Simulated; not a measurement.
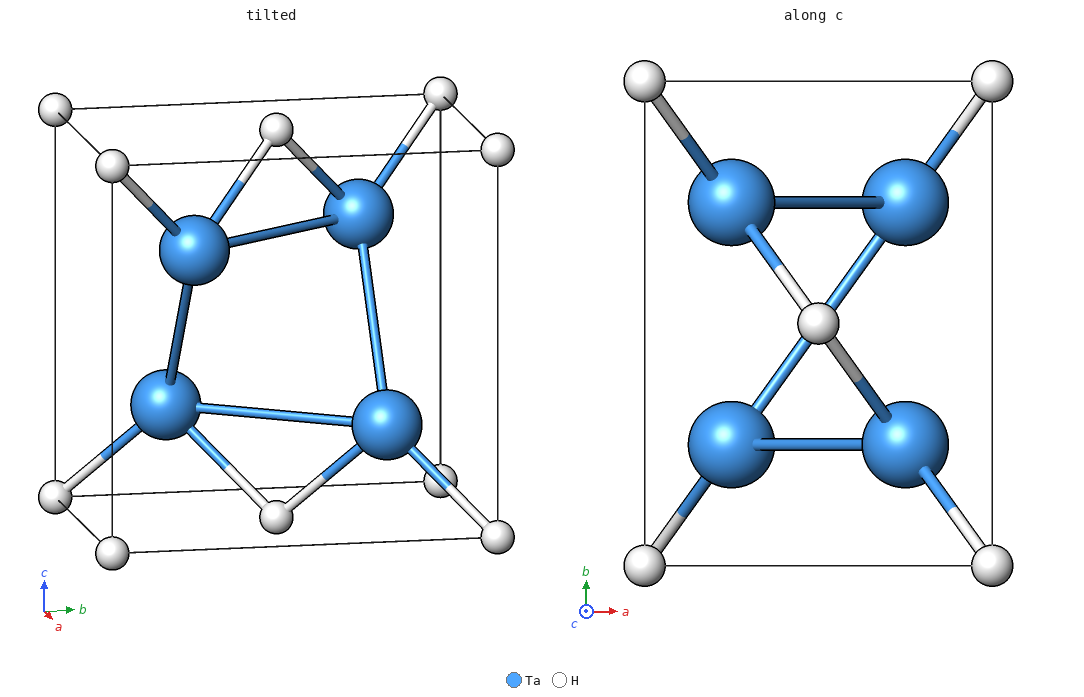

A ball-and-stick rendering, viewed slightly off an axis and along the c axis. The frame is the conventional unit cell; atoms at its boundary are shown with their periodic copies. Cell: a = 3.42 Å, b = 4.77 Å, c = 4.80 Å, α = 90.00°, β = 90.00°, γ = 90.00°.

Provenance: a structure listed in the Materials Project. Earlier steps of the study may have refined or changed the cell and positions. It went into a calculation with the program.

> Notes on the structure:

The material is Ta$_{2}$H. The atoms follow space group C222 (No. 21); the Bravais lattice is base-centred orthorhombic. In the cell are 4 Ta, 2 H, which makes 2 formula units. By contacts within bonding range, the coordination numbers are Ta 10 and H 4. Some metal-metal contacts may not be counted.

Setup: DFT LDA, scalar-relativistic, plane waves, PAW; plane waves up to 420 eV, k-points about 0.14 Å⁻¹ apart, Gaussian smearing of 0.1 eV, no spin polarisation.

> Does it come out as a metal, or with a gap?

No gap: in this calculation bands cross the Fermi level.

> Give the Bader charge of each element.

Ta +0.32 e; H -0.64 e.

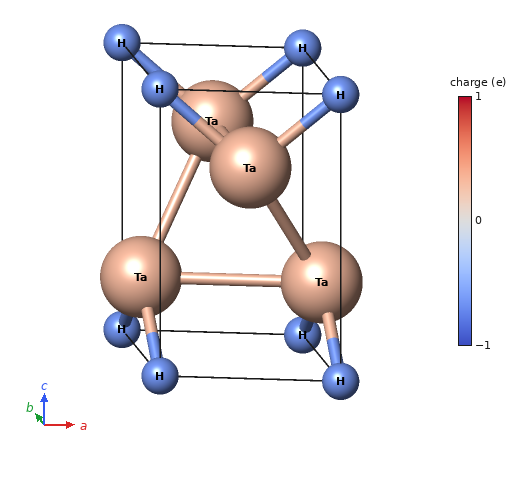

The atoms coloured by those charges. The run's cell of 3 atoms is drawn, so axes and origin can differ from the first picture.

> Does the calculation find this structure at rest?

No. The largest force is 0.11 eV/Å, on Ta. The pressure is -10.7 GPa, so the cell would contract.

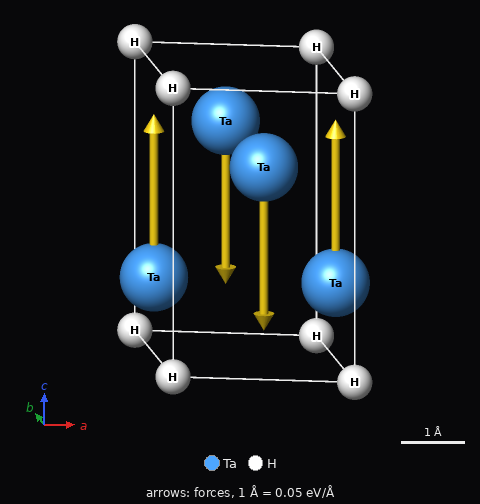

The forces as arrows. The run's cell of 3 atoms is drawn, so axes and origin can differ from the first picture.

Time and hardware: the LDA single point behind this (3 atoms in its input) took 2.4 min on one thread of Arm Neoverse V1. The command was `dft run input.yaml --threads 1 --pin off --max-ram 2560MiB --backend cpu --events-out ev --progress --plain --runs-dir out`. The host was shared with other jobs. The program was a development build.
